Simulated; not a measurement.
System: BaTiO₃, space group Amm2 (No. 38).

Starting cell:
```yaml
crystal:
  lattice:
    - [4.00822, 0.00000, 0.00000]
    - [0.00000, 2.87328, 2.88592]
    - [0.00000, -2.87328, 2.88592]
  atoms:
    - { symbol: Ba, position: [0.00000, 0.00808, 0.00808] }
    - { symbol: Ti, position: [0.50000, 0.51971, 0.51971] }
    - { symbol: O, position: [0.00000, 0.49163, 0.49163] }
    - { symbol: O, position: [0.50000, 0.49381, 0.98300] }
    - { symbol: O, position: [0.50000, 0.98300, 0.49381] }
```

Calculation: one atom of a crystal moved along a line, all else fixed, by plane-wave density functional theory with PAW datasets, free energies less that of the undisturbed cell, pressure positive in compression; scalar-relativistic. Level: PBE+U, no spin polarisation.

wave cutoff 420 eV; k mesh 6×6×6; occupations Gaussian; smearing width 0.05 eV; k shift (0, 0, 0) (mesh steps); start relaxed; moved atom 2; direction (0, 0.6706, −0.7418) (Cartesian unit vector).

What does the calculation give for the energy change, force along the direction (sum over moved atoms) and pressure against displacement? The displacement takes the values −0.30, −0.18, −0.06, 0.00, 0.12, 0.24 Å.

The energy rises on both sides of the starting structure, which is therefore the lowest of these points. The energy change is 0.9516 eV/cell at displacement −0.30 Å and 0.0918 eV/cell at 0.24 Å; the lowest computed point is at displacement 0.00 Å (0.0000 eV/cell), and no other minimum shows. The force along the direction (sum over moved atoms) falls from 8.93 eV/Å at displacement −0.30 Å to −0.59 eV/Å at 0.24 Å, and changes sign near 0.00 Å. The pressure goes from 11.7 GPa at displacement −0.30 Å to −0.9 GPa at 0.24 Å, not monotonically, with a low of −1.2 GPa at 0.12 Å, and changes sign near 0.00 Å.

```tsv
displacement (Å)	energy change (eV/cell)	force along the direction (sum over moved atoms) (eV/Å)	pressure (GPa)
-0.30	0.9516	8.93	11.7
-0.18	0.2412	3.44	5.1
-0.06	0.0176	0.66	1.2
0.00	0.0000	-0.01	0.0
0.12	0.0347	-0.43	-1.2
0.24	0.0918	-0.59	-0.9
```

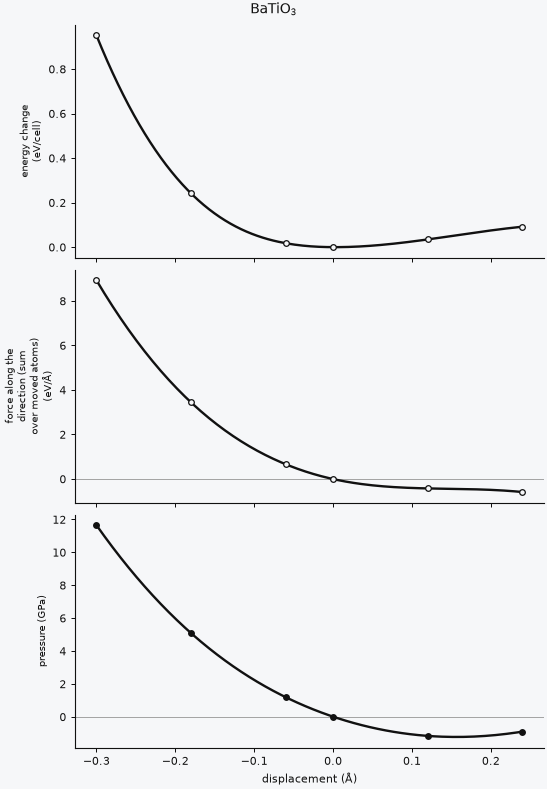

Time and hardware: 6 of the runs behind this (PBE+U single point; inputs of 5 atoms) took 17 to 24 s of wall time each (median 22 s), on one thread of Arm Neoverse V2. Launch command: `dft run input.yaml --threads 1 --pin off --max-ram 2560MiB --backend cpu --events-out ev --progress --plain --runs-dir out`. The hosts were shared, and the program was a development build.
